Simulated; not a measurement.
# Ir: single-point calculation

The run: single-point calculation of Ir (P6₃/mmc, 2 atoms in the cell). Method and program: DFT, PBEsol, plane waves, PAW, no spin polarisation.

The structure was made by swapping elements on the sites of another compound; it need not be a known phase. Some settings of this run were made unusual or wrong on purpose. Figures and captions count atoms from 1; the log counts them from 0 in places.

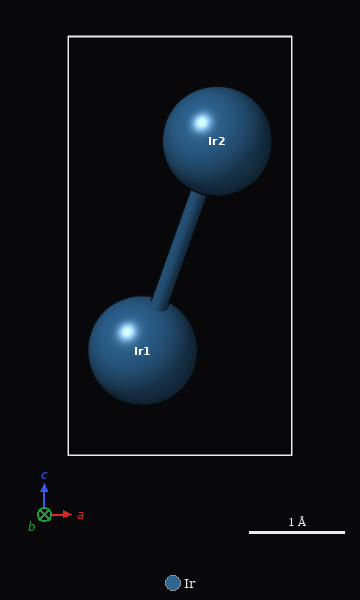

*The structure as given in the input (ball-and-stick view of the cell of the calculation, along the b axis; atoms are numbered from 1 in the order of the input).*

Near neighbours in the crystal (not all of them lie inside the picture): Ir has 12 Ir at 2.71 to 2.72 Å.

## Input
```yaml
crystal:
  lattice:
    - [2.719023339, 0.0, 0.0]
    - [-1.3595116695, 2.3547432851, 0.0]
    - [0.0, 0.0, 4.407985196]
  atoms:
    - { symbol: Ir, position: [0.3333333333, 0.6666666667, 0.25] }
    - { symbol: Ir, position: [0.6666666667, 0.3333333333, 0.75] }
basis:
  ecutwfc: 420
kpoints:
  mp_grid: { grid: [1, 1, 1] }
hamiltonian:
  xc: pbesol
scf:
  occupations: { method: gaussian, width: 0.1 }
  max_iter: 75
output:
  forces: true
  eigenvalues: true
  stress: true
```

Hardware: 1 thread of Intel Xeon (Granite Rapids), 128 GiB of memory available, shared host.

Launch command:
```bash
dft run input.yaml --threads 1 --pin off --max-ram 2560MiB --backend cpu --events-out ev --progress --plain --runs-dir out
```

## The program's output
```
Engine: dft, x86_64-unknown-linux-gnu
Pseudopotentials: kind: paw
Pseudopotential: Ir, paw, valence charge 17, recommended cutoff 420 eV (normal), Ir.paw
Functional definition: PBEsol
  exchange = pbesol_x
  correlation = pbesol_c
Crystal: 2 atoms, lattice volume = 28.223 Å³
Basis set: ecut = 420 eV, 549 PW (Γ), exchange–correlation on 40×40×60 points (8 copies of the dense FFT grid, shifted against one another)
Bands: 21, of which v1, the nominal top of the filled ones, is band 17 counted from 1 (16 counted from 0)
Symmetry: 24 space group operations
Space group: P63/mmc (ITA 194), of the structure as read, at distance tolerance 3.0e-5 Å
k-points: 1
Non-local potential: Ir, projectors of the file, l = 0: 3, l = 1: 2, l = 2: 2, l = 3: 1
PAW form: soft (Blöchl's): semilocal exchange-correlation on the pseudo side does not see the compensation charge
PAW frozen core: Ir, regenerated for the run's functional, and the local potential with it (the file was generated under x = pbe(κ = 0.804, μ = 0.2195149727645171), c = pbe(β = 0.06672455060314922))
PAW one-centre angular grid: Ir, 590 points (default); XC on 64 Gauss nodes
Initial density: superposition of atomic densities (neutral atoms: chi_scale 0, normalization atom), corrected by the library's trained network
Initial wavefunctions: pseudopotential atomic-orbital guess
Functional: x = pbesol(κ = 0.804, μ = 0.12345679012345678), c = pbesol(β = 0.046)
SCF iter   1: F=—  HF=-23603.404456 eV  |F-HF|=—  |Δ(HF+E_count)|=         —  Δρ=1.56e-1  dr2=5.00e0  ethr=1.77e-3  ⟨swp⟩=5.0  Hψ=86  notcnv=0
preconditioner: auto → none  [insulator: Δε(μ)=1.452 eV  Ē_g=6.426 eV  σ=0.100 eV  W_gap=1.00  n_scr=8 (ndim 8)  ℏωp=29.7 eV  f_vac=0.000  D(μ)=0.00/eV (n_scr^D=0)  ε∞_Penn≈22.3]
SCF iter   2: F=—  HF=-23601.335616 eV  |F-HF|=—  |Δ(HF+E_count)|=    2.07e0  Δρ=6.14e-2  dr2=6.43e-1  ethr=1.77e-3  ⟨swp⟩=3.0  Hψ=49  notcnv=0
SCF iter   3: F=—  HF=-23601.101761 eV  |F-HF|=—  |Δ(HF+E_count)|=   2.34e-1  Δρ=1.08e-2  dr2=1.68e-2  ethr=1.77e-3  ⟨swp⟩=2.0  Hψ=34  notcnv=0
SCF iter   4: F=—  HF=-23601.102026 eV  |F-HF|=—  |Δ(HF+E_count)|=   2.65e-4  Δρ=9.13e-3  dr2=1.89e-2  ethr=4.93e-5  ⟨swp⟩=2.0  Hψ=42  notcnv=0
SCF iter   5: F=—  HF=-23601.100526 eV  |F-HF|=—  |Δ(HF+E_count)|=   1.50e-3  Δρ=8.01e-3  dr2=1.53e-2  ethr=4.93e-5  ⟨swp⟩=2.0  Hψ=29  notcnv=0
SCF iter   6: F=—  HF=-23601.098262 eV  |F-HF|=—  |Δ(HF+E_count)|=   2.26e-3  Δρ=2.22e-3  dr2=1.14e-3  ethr=4.50e-5  ⟨swp⟩=1.0  Hψ=21  notcnv=0
SCF iter   7: F=—  HF=-23601.098025 eV  |F-HF|=—  |Δ(HF+E_count)|=   2.37e-4  Δρ=2.89e-4  dr2=1.75e-5  ethr=3.35e-6  ⟨swp⟩=1.0  Hψ=21  notcnv=0
SCF iter   8: F=—  HF=-23601.098028 eV  |F-HF|=—  |Δ(HF+E_count)|=   3.26e-6  Δρ=1.15e-4  dr2=3.11e-6  ethr=5.14e-8  ⟨swp⟩=2.0  Hψ=29  notcnv=0
SCF iter   9: F=—  HF=-23601.098028 eV  |F-HF|=—  |Δ(HF+E_count)|=   2.09e-7  Δρ=7.68e-5  dr2=1.37e-6  ethr=9.14e-9  ⟨swp⟩=1.0  Hψ=21  notcnv=0
SCF iter  10: F=-23601.098028 eV  HF=-23601.098028 eV  |F-HF|=4.29e-8  |Δ(HF+E_count)|=   2.01e-7  Δρ=1.89e-5  dr2=8.30e-8  ethr=2.94e-10  ⟨swp⟩=3.0  Hψ=71  notcnv=0
SCF 1 converged in 10 iterations: F = -23601.098028 eV  dr2 = 8.30e-8
  greatest PAW one-centre occupation: 1.006 electrons in one spin orbital (limit 2), on the Ir atom at site 1 (counted from 0), in its partial waves of l = 1
```

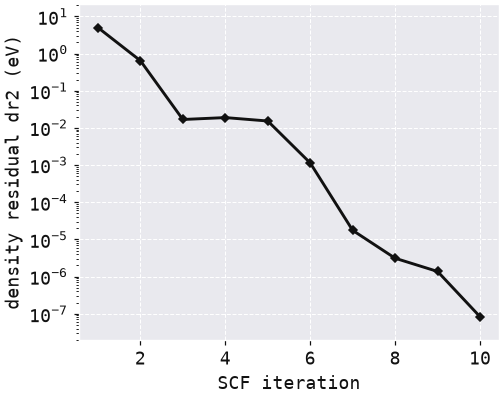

*Convergence of the self-consistent field: density residual dr2 against the SCF iteration.*

The residual falls almost steadily, with no more than small rises.

```
SCF converged after 10 iterations
Free energy (F): -23601.098028 eV
Harris-Foulkes:  -23601.098028 eV  (|F-HF|=4.29e-8)
Internal energy: -23601.071753 eV  (E = F + TS)
E sigma→0 (E₀):  -23601.084890 eV
Entropy (-TS):   -0.026275 eV (-13.137 meV/atom)
Fermi energy:    24.330781 eV
--- Per-component energies (eV) ---
  E_band       = -137.809337
  E_kinetic    = 1255.932036
  E_local      = -2179.441401  (includes V_loc(G=0)·N_el)
  E_nonlocal   = 162.242052
  E_hartree    = 851.213337
  E_xc         = -535.925288
  E_vxc        = -603.256894  (∫ρ·V_xc dr)
  E_paw        = -18181.935161  (= ΣΔE_a)
  E_vpaw       = -475.699956  (= ΣTr[D̂ρ^β])
  E_aug_tail   = 0.000105  (compensation charges beyond the density's cutoff)
  E_ewald      = -4973.688003
  E_core_change = 0.530570  (= ΣΔE_core)
  E_smearing   = -0.026275  (= −TS)
  E_closure    = 0.000000  (closes the sum)
  Σ components = -23601.098028   (vs F -23601.098028, Δ=0.00e0)
--- Forces (eV/Å), atoms counted from 1 ---
  atom   1  Ir     0.00000000     0.00000000     0.00000000
  atom   2  Ir    -0.00000000    -0.00000000    -0.00000000
  max |Σ_I F_I| component: 1.65e-24 eV/Å
--- Stress (GPa, compression-positive) ---
       68.552579      -0.000000       0.000000
       -0.000000      68.552579       0.000000
        0.000000       0.000000     -92.705813
  P = ⅓ Tr σ = 14.7998 GPa (147.998 kbar)
--- Band table (eV) ---
  k-point 0: bands = ["-65.7715", "-65.6947", "-24.2300", "-23.3651", "-21.9433", "-21.9433", "-21.8103", "-21.8103", "14.5656", "18.4347", "22.2468", "23.4123", "23.4123", "23.6045", "23.6045", "24.1861", "24.1861", "24.4540", "26.4935", "26.4935", "33.0409"]
```

## What the run reported

```json
{"quantity": "outcome", "value": "converged"}
{"quantity": "space group (tolerance 0.01 Å)", "value": "P6₃/mmc (194)"}
{"quantity": "electrons treated", "value": "34"}
{"quantity": "free energy", "value": "−23601.0980 eV"}
{"quantity": "Fermi energy", "value": "24.331 eV"}
{"quantity": "gap on the k-point mesh", "value": "0.27 eV"}
{"quantity": "pressure", "value": "14.80 GPa"}
{"quantity": "largest force (length of the vector)", "value": "under 0.001 eV/Å"}
{"quantity": "peak memory", "value": "0.28 GiB"}
```

The input was spoiled on purpose: one k-point for a small cell (`kpoints.mp_grid.grid`). One point cannot sample the zone of a small cell. The program still converged; that alone doesn't make its numbers results for the intended system.

Run time: the run behind this (2 atoms in its input) took 0.29 s (wall time) on one thread of Intel Xeon 6975P-C (Granite Rapids). The machine was shared, so the time is rough. The program was a development build.
